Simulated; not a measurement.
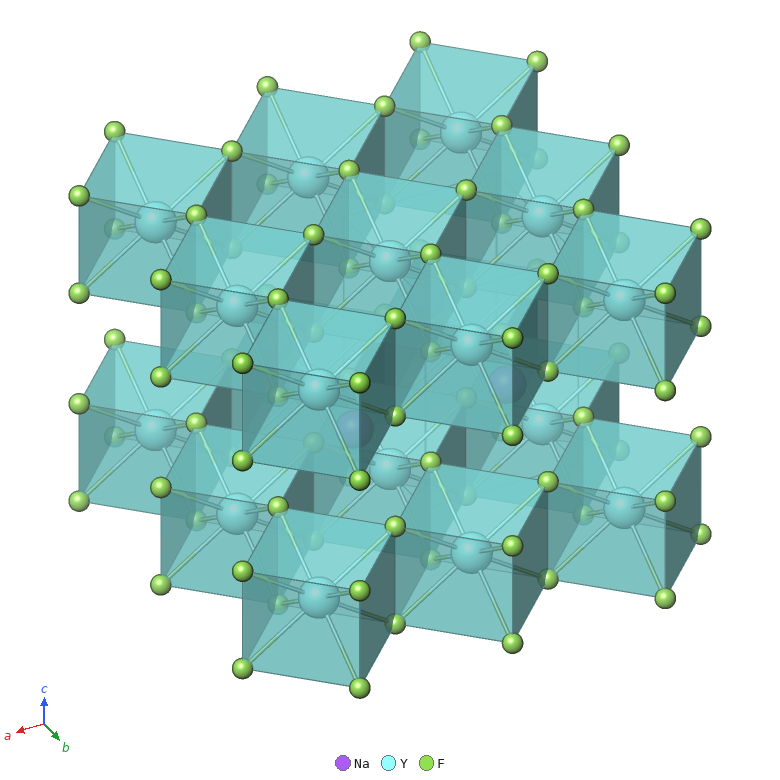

Polyhedra are drawn about Y (bonds: F–Y below 2.6 Å); other atoms are plain spheres.

System NaYF4 (space group P4/mmm, No. 123); source of the atomic positions: the input geometry of an electronic-structure calculation (not necessarily at equilibrium).

**What figure surrounds each Y atom, and what does it share with the other drawn polyhedra?**

Y: YF8 cube, sharing edges with four neighbours.

**How do these polyhedra hang together as a whole?**

They form layers of edge-sharing cubes parallel to (001). Their corner atoms also have Na as close neighbours (those links are not drawn).

**How far apart are the centres of linked polyhedra?**

Centre to centre across a shared edge: 3.78 Å.

The PBEsol single point behind this (18 atoms in its input) took 4.7 s of wall time on 4 threads of Arm Neoverse N1. The host was shared, and the program was a development build.
